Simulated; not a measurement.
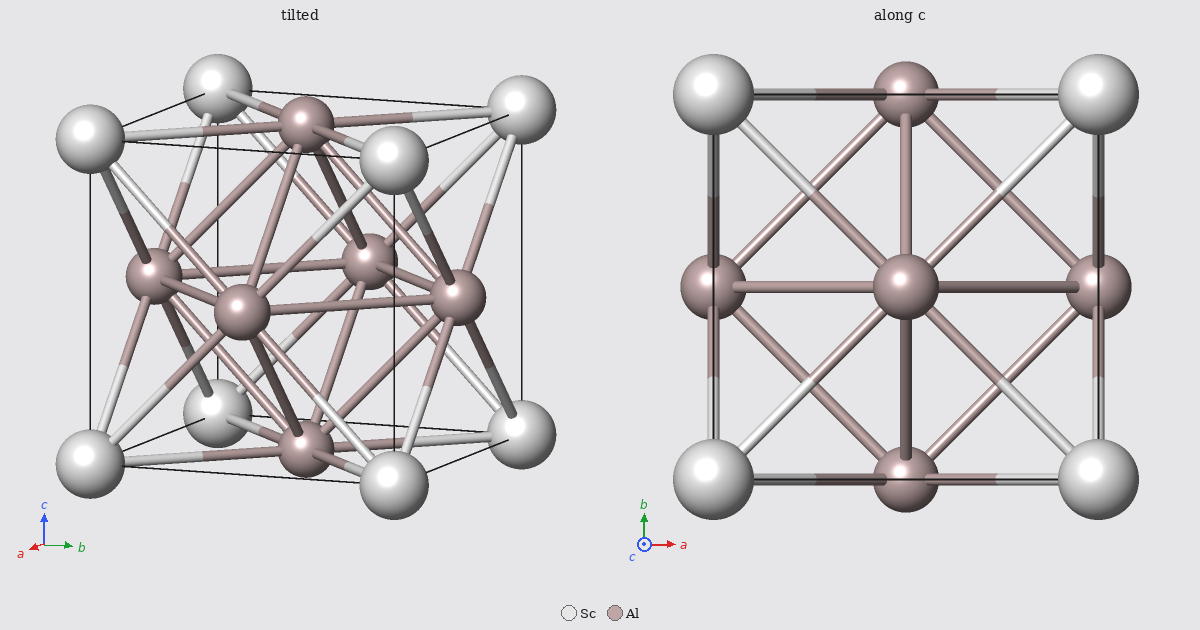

The image is a ball-and-stick drawing of a crystal, viewed slightly off an axis and along the c axis. Lines trace the edges of the conventional unit cell. Cell: a = 4.11 Å, b = 4.11 Å, c = 4.11 Å, α = 90.00°, β = 90.00°, γ = 90.00°.

Origin of the cell: a structure listed in the Materials Project. Earlier steps of the study may have refined or changed the cell and positions. The program was used for an electronic-structure calculation on it.

> What can be read from this drawing?

Formula: ScAl3. It takes space group Pm-3m (No. 221) on a primitive cubic lattice. The structure is of the kind named Cu₃Au (L1₂) type. Counting shared atoms by their share gives 1 Sc, 3 Al, or 4 atoms. Counting contacts within bonding distance, the coordination numbers are Sc 12 and Al 12.

Method used: unnamed code, DFT PBE, scalar-relativistic, plane waves, PAW. It ran with plane-wave cutoff 420 eV, a 10×10×10 k-point mesh, Gaussian smearing of 0.1 eV, no spin polarisation.

> What does the calculation say: metal or gapped?

No gap: in this calculation bands cross the Fermi level.

> Give the Bader charge of each element.

Sc +1.16 e; Al -0.39 e.

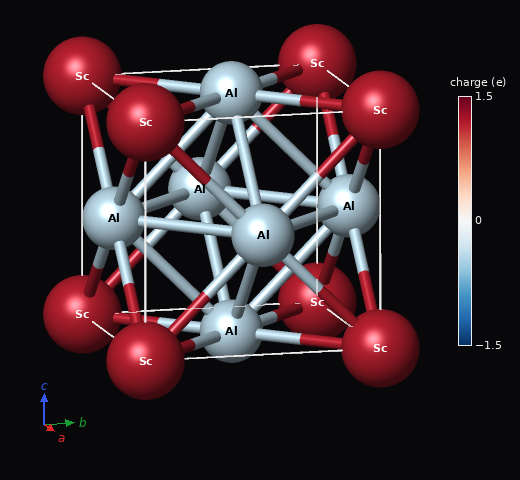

The atoms coloured by those charges. The run's cell of 4 atoms is drawn.

> Does the calculation find this structure at rest?

Yes. All forces vanish to within 0.01 eV/Å. The pressure is 0.0 GPa, close to zero.

Timing: a run of the PBE single point behind this (4 atoms in its input) took 16 s of wall time on one thread of Intel Xeon 6975P-C (Granite Rapids), with a peak memory of 0.42 GiB. Command: `dft run input.yaml --threads 1 --pin off --max-ram 2560MiB --backend cpu --events-out ev --progress --plain --runs-dir out`. The host was shared, so the time is rough. The program was a development build.
